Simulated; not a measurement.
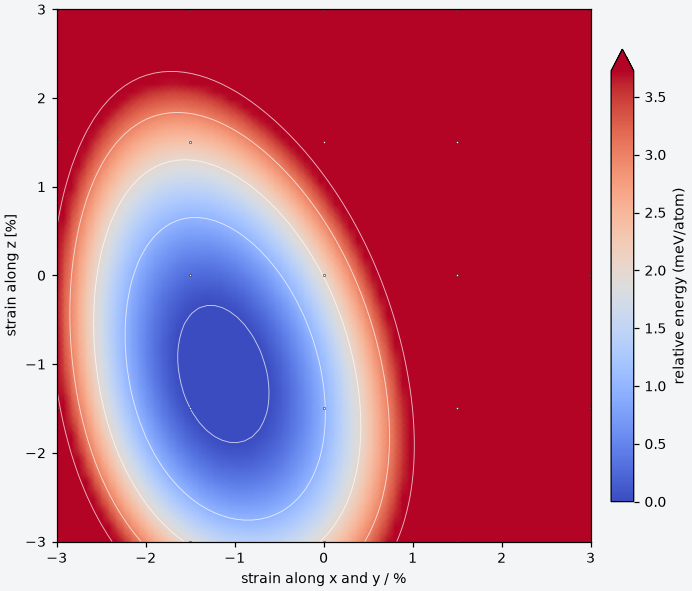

NaF (Fm-3m, No. 225; 2 atoms in the cell). The cell is strained homogeneously, by one strain along x and y and another along z, with fractional coordinates fixed (x, y and z along the cube axes). First axis: strain along x and y. Second axis: strain along z. The scan uses a 5 × 5 grid. Energies: meV/atom, counted from the lowest grid point. The reference cell is the one listed in the database, not relaxed at this level. All numbers below come from an electronic-structure code, DFT r2SCAN, scalar-relativistic, plane waves, PAW. Settings: cutoff 500 eV, k-mesh 8×8×8, gaussian smearing 0.05 eV, no spin polarisation.

Drawn: a smooth colour map with a few white contour lines, dots at the grid points, one colour for all values above the top of the scale. Between grid points the surface is interpolated.

Estimate the clamped-ion elastic constants that this map fixes.

With the cell volume of 25.1 Å³, the curvatures of the interpolated surface at its minimum give C₁₁ + C₂₂ + 2C₁₂ ≈ 280 GPa, C₃₃ ≈ 118 GPa and C₁₃ + C₂₃ ≈ 45 GPa (clamped ions, Cartesian axes of the cell). A stretch of 1 % along z with free sides (kept equal in x and y) would change the in-plane lengths by about −0.16 %.
